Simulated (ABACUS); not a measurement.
**Se: geometry relaxation (part 4 of 4)**

Continued. System: Se (P3₁21, 3 atoms in the cell). Method: Kohn-Sham DFT of a periodic cell, r2SCAN, SG15 ONCV 1.2 PBE, no spin polarisation (ABACUS 3.10.1); cutoff 1374.17 eV, 4×4×4 k-mesh, fermi-dirac of 0.05 eV. The structure derives from an entry of the Crystallography Open Database.

Geometry of the input (Å; fractional positions):
```
4.3662  0.0000  0.0000
-2.1831  3.7812  0.0000
0.0000  0.0000  4.9536
Se 0.7746  0.7746  0.0000
Se -0.0000  0.2254  0.6667
Se 0.2254  0.0000  0.3333
```

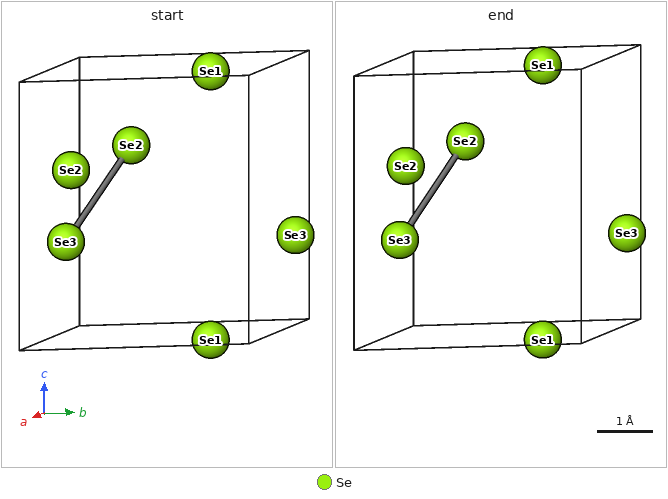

*Before (left) and after (right) the relaxation, at one scale (ball-and-stick view of the cell of the calculation, seen slightly off an axis).*

The largest moves relative to the cell, 0.012 Å, are those of Se1, Se2 and Se3. The drawn cell changes at constant volume: a = b 4.366 → 4.320 Å (−1.1 %), c 4.954 → 5.060 Å (+2.2 %). Among the contacts that change: Se1–Se2 2.373 → 2.400 Å. The space group stays P3_121 (No. 152). Over 6 geometry steps the energy falls by 3.7 meV per atom. Largest force component: 0.23 eV/Å at the start, 0.011 eV/Å at the end. Pressure: 1.92 GPa at the start and 0.55 GPa at the end. (Atoms are counted from 1 in the order of the input.)

Key numbers

```json
{"quantity": "outcome", "value": "converged"}
{"quantity": "space group (tolerance 0.01 Å)", "value": "P3₁21 (152)"}
{"quantity": "electrons treated", "value": "18"}
{"quantity": "free energy", "value": "−771.9795 eV"}
{"quantity": "Fermi energy", "value": "5.245 eV"}
{"quantity": "gap on the k-point mesh", "value": "1.34 eV"}
{"quantity": "pressure", "value": "0.55 GPa"}
{"quantity": "final volume", "value": "81.78 Å³"}
{"quantity": "largest force (length of the vector) at the end", "value": "0.011 eV/Å"}
{"quantity": "final cell", "value": "a = 4.320 Å, b = 4.320 Å, c = 5.060 Å, α = 90.00°, β = 90.00°, γ = 120.00°"}
{"quantity": "wall time", "value": "63 s (CPU time 4.2 min)"}
{"quantity": "peak memory", "value": "0.64 GiB"}
```

Hardware used: 4 MPI ranks of AMD EPYC 9R45 (Zen 5). The host was shared with other jobs.
